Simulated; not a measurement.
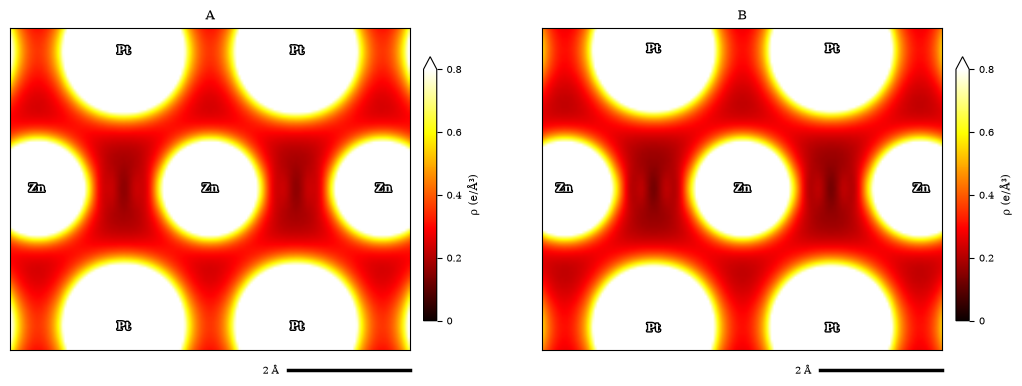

ZnPt. The valence pseudo-density of two cells that differ in size and shape, on the (011̄) plane of each (indices in the axes of the calculation cell), at one length scale and on one colour scale; one has 14.1 and the other 15.0 Å³ an atom.

All numbers below come from an electronic-structure code, DFT, PBEsol, PAW with the program's default frozen-core files, scalar-relativistic.

Core electrons are frozen (PAW), and the valence fields are smoothed inside the atomic spheres.

The larger cell:

```yaml
crystal:
  lattice:
    - [2.92128, 0.00000, 0.00000]
    - [0.00000, 2.92128, 0.00000]
    - [0.00000, 0.00000, 3.51000]
  atoms:
    - { symbol: Zn, position: [0.50000, 0.50000, 0.50000] }
    - { symbol: Pt, position: [0.00000, 0.00000, 0.00000] }
```

The smaller cell: a = 2.835 Å, b = 2.835 Å, c = 3.510 Å, α = 90.00°, β = 90.00°, γ = 90.00°.

Which panel shows the smaller cell, and what does the compression change?

Answer. Panel A is the smaller cell, by 6 % in volume. From the larger cell to the smaller, the shortest Pt–Pt contact goes from 2.92 to 2.84 Å, and the density at its midpoint from 0.31 to 0.36 e/Å³; Zn–Zn goes from 2.92 to 2.84 Å, and the density at its midpoint from 0.13 to 0.16 e/Å³; Zn–Pt goes from 2.71 to 2.66 Å, and the density at its midpoint from 0.31 to 0.34 e/Å³; the pressure goes from −12 to −2.2 GPa.

Run times: of two timed runs behind this (inputs of 2 atoms), the shorter took 7.5 s of wall time and the longer 7.6 s, on one thread of Intel Xeon Platinum 8259CL (Skylake/Cascade Lake). Launch command: `dft run input.yaml --threads 1 --pin off --max-ram 3072MiB --backend cpu --events-out ev --progress --plain --runs-dir out`. The hosts were shared, and the program was a development build.
